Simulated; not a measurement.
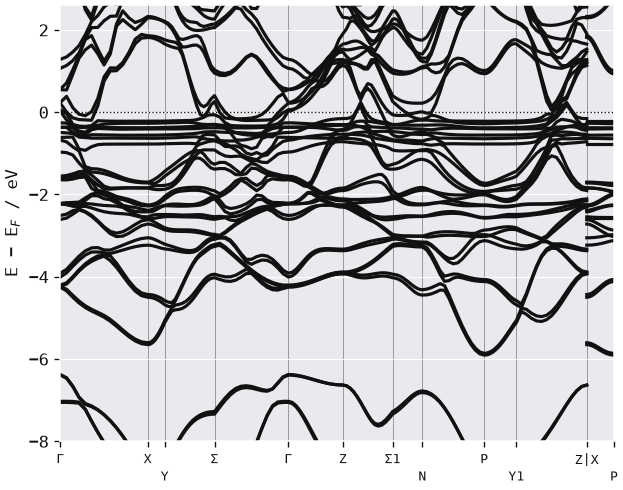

Band structure. Energies are counted from the Fermi level.

Which system does the plot belong to?
A. GaGeTe, space group R-3m (No. 166), 6 atoms in the primitive cell (a = 4.072 Å, c = 36.015 Å (hexagonal axes)); PBEsol+SOC
B. Cu3Sn, space group Fm-3m (No. 225), 4 atoms in the primitive cell (cubic a = 6.166 Å); r2SCAN
C. Ga, space group Cmce (No. 64), 4 atoms in the primitive cell (a = 4.45 Å, b = 4.45 Å, c = 4.52 Å, α = 90.00°, β = 90.00°, γ = 118.89°); PBEsol
D. EuNiGe3, space group I4mm, 5 atoms in the primitive cell (a = 4.332 Å, c = 9.813 Å (tetragonal axes)); PBEsol+SOC

Answer. D. A metal: bands cross the Fermi level along this path. At P the nearest levels lie 0.22 eV below and 0.93 eV above the Fermi level. A body-centred tetragonal lattice: the path Γ–X–Y–Σ–Γ–Z–Σ1–N–P–Y1–Z|X–P runs through the special points of its Brillouin zone.

Computed with an electronic-structure code: PBEsol, built-in PAW, non-collinear spin, ferromagnetic start, spin-orbit coupling, 7×7×7 k mesh, 420 eV cutoff, Fermi-Dirac smearing of 0.05 eV.

Without U or exact exchange the open f shell lies at the Fermi level, which spoils levels, moments and volumes. The magnetic state is the one that this start led to; another may lie lower. The run is magnetic, so time reversal doesn't pair the spinor levels. The PAW data sets were made with another functional. The k mesh is thin for a metal, so its Fermi level is uncertain. The cell is a database's computed one. Bands are joined in order of energy, so crossings between the computed points show as kinks or gaps. In reduced coordinates of the cell that was run, X is (0, 0, 0.5), Y is (−0.097, 0.097, 0.5), Σ is (−0.299, 0.299, 0.299), Z is (0.5, 0.5, −0.5), Σ1 is (0.299, 0.701, −0.299), N is (0, 0.5, 0), P is (0.25, 0.25, 0.25) and Y1 is (0.5, 0.5, −0.097).

Wall-clock times: r2SCAN band structure (4 atoms), 8.2 s; PBEsol band structure (4 atoms), 14 s; PBEsol band structure with spin-orbit coupling (2 runs, 5 to 6 atoms), 1.7 to 3.9 min each. They ran on 2 threads of various AMD EPYC, Arm Neoverse and Intel Xeon processors. Launch command: `dft run input.yaml --threads 2 --pin off --max-ram 5632MiB --backend cpu --events-out ev --progress --plain --runs-dir out`. This isn't a like-for-like benchmark. The hosts were shared with other jobs. The program was a development build.
